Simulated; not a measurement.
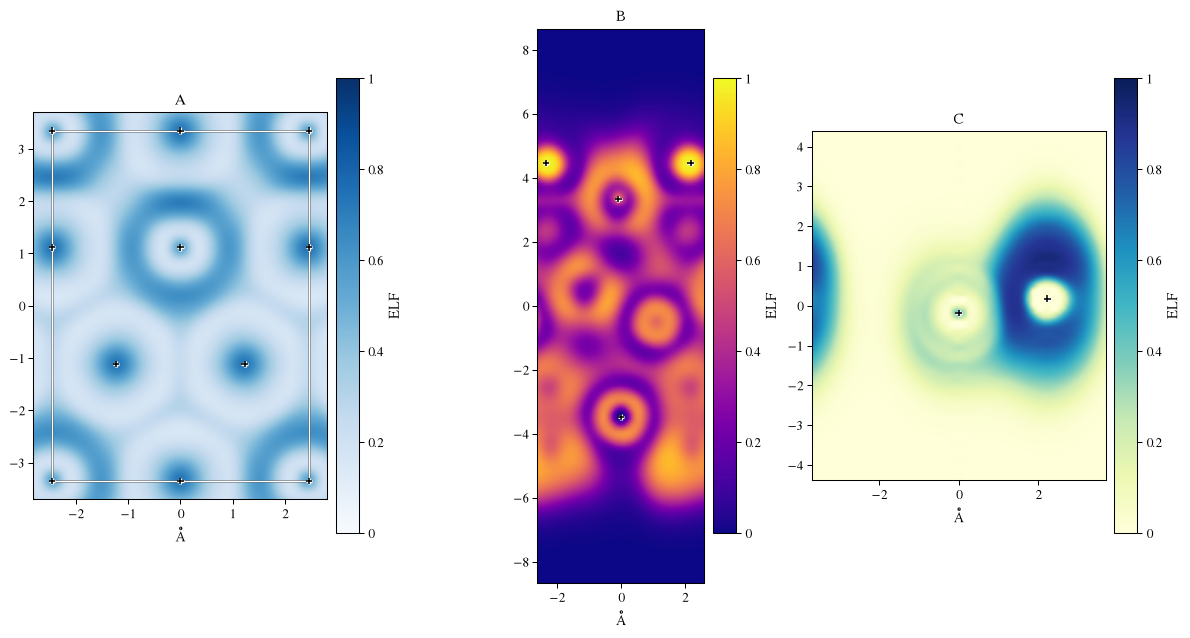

The electron localisation function of 3 systems, each on a plane through atoms (crosses mark nuclei in the plane).

The calculation used DFT PBEsol, scalar-relativistic, plane waves, PAW.

System 1: CoSi$_{6}$W$_{3}$ (slab), the (100) plane of the calculation cell, a cut from vacuum to vacuum. Relaxed with some atoms or directions held in place (force components of up to 1.6 eV/Å remain); spin-polarised.

System 2: GaP (slab), the (110) plane of the calculation cell, a cut from vacuum to vacuum. 

```cif
data_structure
_symmetry_space_group_name_H-M 'P 1'
_symmetry_Int_Tables_number 1
_cell_length_a 3.8580
_cell_length_b 3.8580
_cell_length_c 24.7471
_cell_angle_alpha 90.000
_cell_angle_beta 90.000
_cell_angle_gamma 120.000
_cell_volume 319.00
loop_
_atom_site_label
_atom_site_type_symbol
_atom_site_fract_x
_atom_site_fract_y
_atom_site_fract_z
_atom_site_occupancy
Ga1 Ga 0.33333 0.66667 0.36590 1
P1 P 0.66667 0.33333 0.38059 1
```

System 3: SiNi$_{2}$, the (100) plane of the calculation cell. Space group P6₃/mmc; computed without spin polarisation.

```
Si Ni
1.0
    -1.93423    3.35019    0.00000
     0.00000    0.00000    4.91699
     5.80270    3.35019    0.00000
Si Ni
4 8
Direct
  0.50000 0.75000 0.16667
  0.00000 0.75000 0.66667
  0.00000 0.25000 0.33333
  0.50000 0.25000 0.83333
  0.50000 0.00000 0.50000
  0.00000 0.00000 0.00000
  0.50000 0.50000 0.50000
  0.00000 0.50000 0.00000
  0.50000 0.25000 0.16667
  0.00000 0.25000 0.66667
  0.00000 0.75000 0.33333
  0.50000 0.75000 0.83333
```

Match each panel to its system.

Panel A is system 3, SiNi$_{2}$: the plane holds Si and Ni. Si–Ni (2.23 Å): the ELF peaks at about 0.70 between the atoms. Panel B is system 1, CoSi$_{6}$W$_{3}$: the plane holds W, Si and Co. Co–Si (2.52 Å): the ELF peaks at about 0.80 in the valence shell of Si, 0.9 Å from its nucleus, and is about 0.55 at the midpoint. Panel C is system 2, GaP: the plane holds Ga and P. Ga–P (2.26 Å): the ELF peaks at about 0.90 in the valence shell of P, 0.8 Å from its nucleus, and is about 0.75 at the midpoint.

Wall time of the runs: PBEsol cell relaxation (2 runs, 2 to 12 atoms), 27 s to 2.4 min each on 2 to 4 threads; PBEsol relaxation (10 atoms), 6.6 min on 2 threads. They ran on various Arm Neoverse and Intel Xeon processors. Launch command of the longest: `dft run input.yaml --threads 2 --pin off --max-ram 5120MiB --backend cpu --events-out ev --progress --plain --runs-dir out`. This isn't a like-for-like benchmark. The hosts were shared, and the program was a development build.
